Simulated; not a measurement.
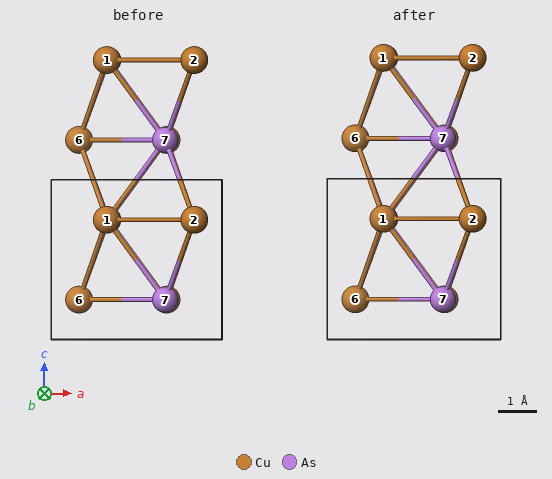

The structure of a crystal of Cu$_{3}$As (built on the database_194 type) (coarse preliminary run) before (left) and after (right) a relaxation, at one scale.

A ball-and-stick model of the cell of the calculation, repeated 1 × 1 × 2 with one cell outlined, seen along the b axis.

Case: structure listed in a database for this formula (P6_3/mmc, No. 194).

All numbers below come from DFT PBE, scalar-relativistic, plane waves, PAW.

Input
```yaml
crystal:
  lattice:
    - [5.2656543297, 0.0, 0.0]
    - [-2.6328271649, 4.5601904171, 0.0]
    - [0.0, 0.0, 4.26597803]
  atoms:
    - { symbol: Cu, position: [0.32503758, 0.16251879, 0.75] }
    - { symbol: Cu, position: [0.83748121, 0.16251879, 0.75] }
    - { symbol: Cu, position: [0.83748121, 0.67496242, 0.75] }
    - { symbol: Cu, position: [0.67496242, 0.83748121, 0.25] }
    - { symbol: Cu, position: [0.16251879, 0.83748121, 0.25] }
    - { symbol: Cu, position: [0.16251879, 0.32503758, 0.25] }
    - { symbol: As, position: [0.66666667, 0.33333333, 0.25] }
    - { symbol: As, position: [0.33333333, 0.66666667, 0.75] }
basis:
  ecutwfc: 420
kpoints:
  mp_grid: { grid: [6, 6, 4] }
hamiltonian:
  xc: pbe
scf:
  occupations: { method: gaussian, width: 0.1 }
  lower_state_search: "off"
output:
  forces: true
  stress: true
  eigenvalues: true
relax:
  adjacent_minimum: "off"
  f_tol: 0.04
  max_steps: 70
  cell: { stress_tol: 0.4 }
```

Launched with:
```bash
dft run input.yaml --threads 1 --pin off --max-ram 2560MiB --backend cpu --events-out ev --progress --plain --runs-dir out
```

Summarise the run.

Answer. The largest moves relative to the cell, 0.005 Å, are those of Cu1, Cu2, Cu3, Cu4, Cu5 and Cu6. Cu1 goes along [−2 −1 0]. As stays in place. Cell: a = b 5.266 → 5.348 Å (+1.6 %), c 4.266 → 4.299 Å (+0.8 %). Volume +3.9 %. Among the contacts that change: Cu1–Cu2 2.698 → 2.749 Å, Cu1–As8 2.633 → 2.674 Å, Cu1–Cu2 (another image) 2.567 → 2.599 Å, Cu1–As7 2.641 → 2.672 Å. The space group stays P6_3/mmc (No. 194). After 2 accepted moves (3 points after the start) the energy has fallen by 8.1 meV per atom. The largest force component goes from 0.012 to 0.0027 eV/Å. The pressure goes from 5.10 to 0.05 GPa. At 1 point the geometry stayed and the basis and grid were re-selected for the new cell (energy shift of 0.3 meV per atom at most each time).

Time and hardware: the PBE cell relaxation behind this (8 atoms in its input) took 57 s (wall time) on one thread of Arm Neoverse V1, with a peak memory of 0.47 GiB. The host was shared, and the program was a development build.
